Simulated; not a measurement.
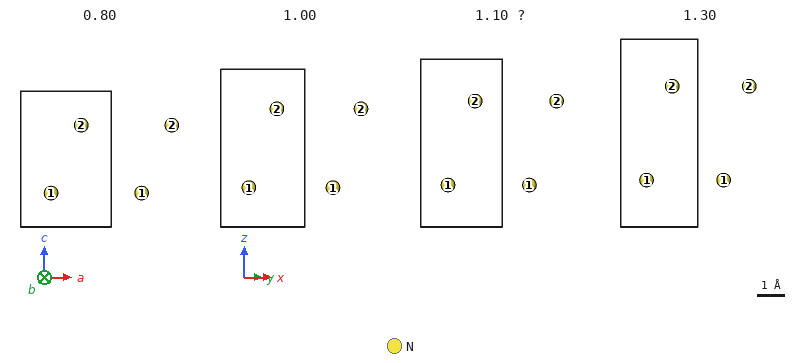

Energy scan for solid N (P6_3/mmc), in which the ratio of the cell's length along z to its lengths across, counted as 1 for the reference, is changed at fixed volume (a c/a path), with the atoms kept at their fractional coordinates. x, y and z are the Cartesian axes of the input. The picture is a ball-and-stick view of the cell of the calculation, repeated 2 × 2 × 1 with one cell outlined, seen along the b axis.

Theory: DFT LDA, scalar-relativistic, plane waves, PAW. Settings: plane-wave cutoff 420 eV; k-point mesh 12 × 12 × 6; occupations gaussian; smearing width 0.05 eV; collinear spin. Energies (free energies at the smearing named) are counted from the cell as listed in its source, which wasn't relaxed.

| axial ratio over its reference value | energy change (meV/atom) |
| --- | --- |
| 0.80 | 3.38 |
| 0.85 | 1.93 |
| 0.92 | 0.56 |
| 0.96 | 0.14 |
| 1.00 | 0.00 |
| 1.05 | 0.17 |
| 1.10 | ? |
| 1.20 | 2.74 |
| 1.30 | 6.44 |

Estimate the missing energy from the other rows, and compare with the calculation.

A straight line between the two neighbours gives 1.03 meV/atom. A cubic through the four nearest rows (1.00, 1.05, 1.20, 1.30) gives, with Lagrange weights, (−0.3333)(0.00) + (1.0667)(0.17) + (0.3333)(2.74) + (−0.0667)(6.44) = 0.67 meV/atom. The calculation gives 0.62 meV/atom, so the cubic is 0.05 meV/atom too high and the straight line 0.41 meV/atom too high, as the curve bends upwards here.

The whole profile:

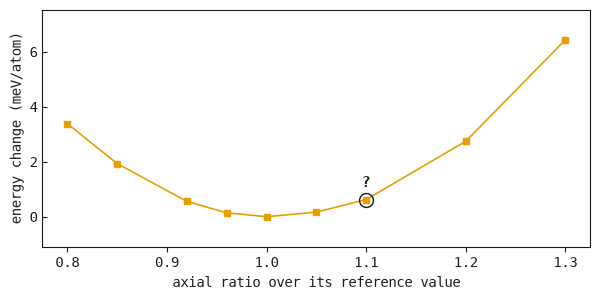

Limits of the set-up: without a dispersion correction the spacing of layers or molecules that only dispersion holds together is unreliable.

Time and hardware: 9 of the runs behind this (LDA single point; inputs of 2 atoms) took 6.7 to 8.3 s of wall time each (median 7.4 s), on one thread of Arm Neoverse V1. Launch command: `dft run input.yaml --threads 1 --pin off --max-ram 2560MiB --backend cpu --events-out ev --progress --plain --runs-dir out`. The hosts were shared, so the times are rough. The program was a development build.
